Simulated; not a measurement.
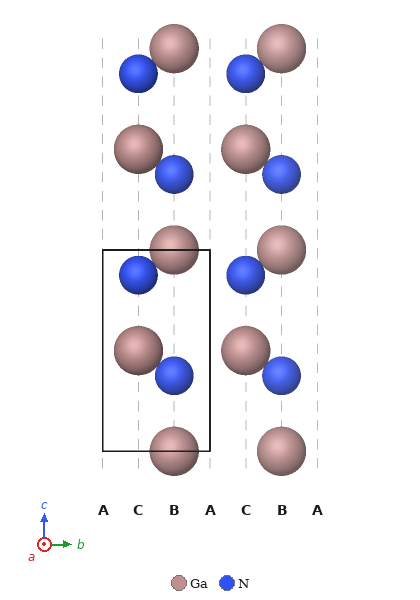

Projection along an edge of the hexagonal mesh, stacking direction c upwards. The dashed lines mark the three columns A (0, 0), B (1/3, 2/3) and C (2/3, 1/3). The sequence starts with the first layer at or above the cell's origin.

GaN. Coordinates: a calculation's input that goes back to an entry of the Crystallography Open Database (an earlier step may have relaxed or displaced it).

Question: Read off the stacking sequence over one period.

Answer: Ga(B) – N(B) – Ga(C) – N(C) (four layers in 5.17 Å).

Question: How are the N layers alone stacked?

Answer: N layers alone: BC, the hexagonal close-packed type.

Question: Which positions between or in the N layers do the other atoms fill?

Answer: Ga: two tetrahedral sites (per hexagonal cell).

Question: What short polytype symbol fits?

Answer: Polytype symbol 2H, the symbol of a tetrahedral polytype (number of double layers in the repeat and lattice).

The PBEsol single point behind this (4 atoms in its input) took 2.4 s (wall time) on one thread (processor not recorded). Launch command: `dft run input.yaml --threads 1 --pin off --max-ram 1228MiB --backend cpu --events-out ev --progress --plain --runs-dir out`. The program was a development build.
